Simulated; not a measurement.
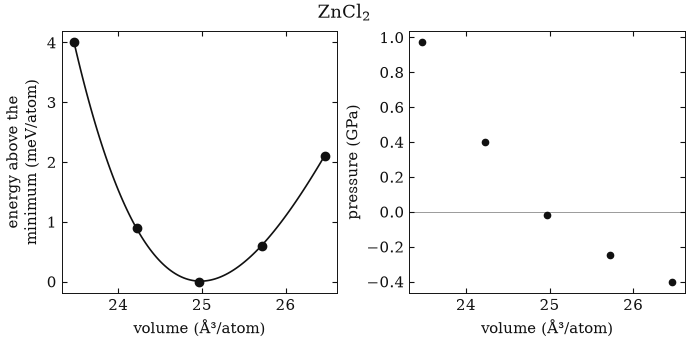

The figure shows the energy above the minimum and pressure against volume for ZnCl₂, space group P4_2/nmc (No. 137).

Cell as given: a = 3.684 Å, b = 3.684 Å, c = 11.037 Å, α = 90.00°, β = 90.00°, γ = 90.00°; 6 atoms.

Method: third-order Birch-Murnaghan fit to density functional energies at scaled volumes of the given relaxed cell, shape and atoms relaxed at each volume (as far as symmetry leaves them free); energies count from the fitted minimum; plane waves with PAW datasets, Γ-centred k mesh. Level: r2SCAN, no spin polarisation.

wave cutoff 500 eV; k mesh 6×6×2; occupations Gaussian; smearing width 0.02 eV.

**Give the fitted equation-of-state parameters.**

A third-order Birch–Murnaghan fit gives V0 = 24.98 Å³/atom, B0 = 10.4 GPa.

**How does the pressure vary with volume?**

It falls from 0.97 GPa at volume 23.473 Å³/atom to −0.40 GPa at 26.469 Å³/atom, and changes sign near 24.94 Å³/atom.

Keep in mind: pressure derivative unusual.

Wall time of the runs with 6 atoms in the input, where recorded: r2SCAN fixed-volume relaxation (4 runs), 75 to 93 s each; r2SCAN cell relaxation, 92 s. They ran on one thread of Arm Neoverse V1. This isn't a like-for-like benchmark. The hosts were shared with other jobs. The program was a development build.
